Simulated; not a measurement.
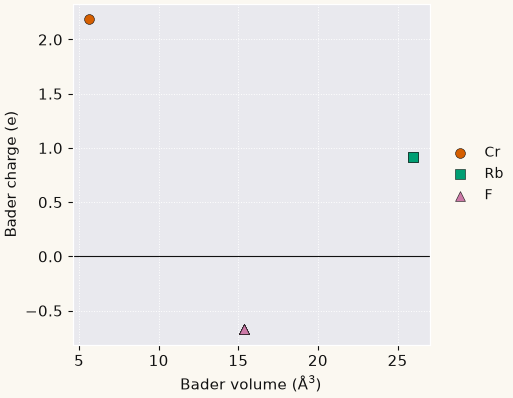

Bader charges of the atoms (positive: electrons lost), against the volumes of their basins.

System: Rb2CrF6, space group Fm-3m, 9 atoms in the cell, a database entry, rescaled.

```
Cr Rb F
1.0
     0.00000    4.26654    4.26654
     4.26654    0.00000    4.26654
     4.26654    4.26654    0.00000
Cr Rb F
1 2 6
Direct
  0.00000 0.00000 0.00000
  0.25000 0.25000 0.25000
  0.75000 0.75000 0.75000
  0.79800 0.20200 0.20200
  0.20200 0.79800 0.20200
  0.20200 0.79800 0.79800
  0.79800 0.20200 0.79800
  0.20200 0.20200 0.79800
  0.79800 0.79800 0.20200
```

Method: DFT with PBE, PAW plane waves, no spin polarisation, 7×7×7 k mesh, 420 eV cutoff, Fermi-Dirac smearing of 0.1 eV.

Q: Which way does charge flow, and how much?

A: The Bader charges are Cr +2.19 e, Rb +0.92 e and F −0.67 e. Summed over the cell, Cr gives up most (2.2 e) and F takes most (4.0 e).

Q: Which atoms take the most room?

A: Rb has the largest basins, 26.0 Å³ on average, and Cr the smallest, 5.6 Å³.

The atoms aren't at rest in this cell (largest force 3.7 eV/Å), so the relaxed material can differ. The cell is at 14 GPa in this functional.

Cost: the run behind this (9 atoms in its input) took 82 s of wall time on one thread (processor not recorded). The program was a development build.
